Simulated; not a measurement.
The structure in question:

```
Mg Al C
1.0
     3.37700    0.00000    0.00000
    -1.68850    2.92457    0.00000
     0.00000    0.00000    5.81700
Mg Al C
1 2 2
Direct
  0.00000 0.00000 0.00000
  0.33333 0.66667 0.35022
  0.66667 0.33333 0.64978
  0.33333 0.66667 0.72987
  0.66667 0.33333 0.27013
```

**What crystal do these data define?**

It has the composition MgAl2C2. The symmetry is that of P-3m1 (No. 164), on a primitive hexagonal lattice. The arrangement is known as CaAl₂Si₂ type. Atoms per cell: 5 (1 Mg, 2 Al, 2 C). Mg is linked to six C in a distorted octahedral arrangement at 2.50 Å. Al is linked to four C in a distorted tetrahedral arrangement at 2.00 to 2.21 Å. Each C has four Al and three Mg (2.00 to 2.21 Å to Al, 2.50 Å to Mg). Not all metal-metal contacts are counted. The bonds build a three-dimensional framework.

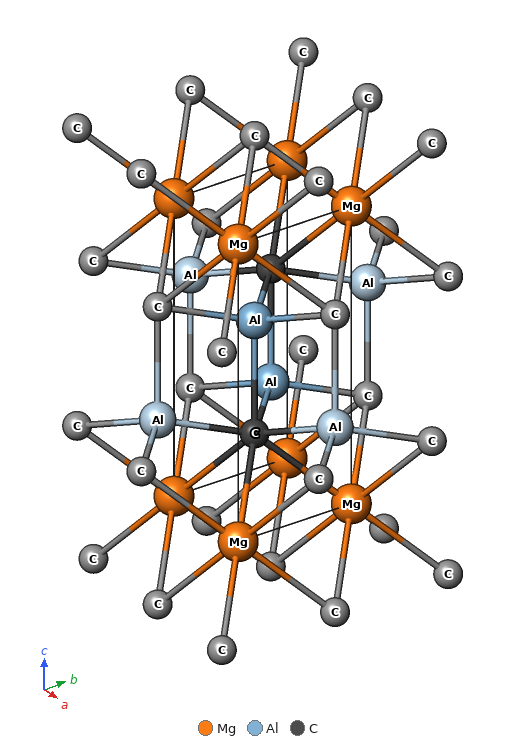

The figure gives a ball-and-stick picture of the atoms, viewed slightly off an axis. Lines trace the edges of the conventional unit cell. Outside the box, the atoms bonded to those within are drawn, in fainter colours. Colours: magnesium orange, aluminium light blue, carbon dark grey.

Origin of the cell: a measured structure from the Crystallography Open Database. The atoms were relaxed in a fixed cell with the program, DFT PBEsol, scalar-relativistic, plane waves, PAW.

The PBEsol relaxation behind this (5 atoms in its input) took 5.3 s on one thread (processor not recorded). The command was `dft run input.yaml --threads 1 --pin off --max-ram 1331MiB --backend cpu --events-out ev --progress --plain --runs-dir out`. The program was a development build.
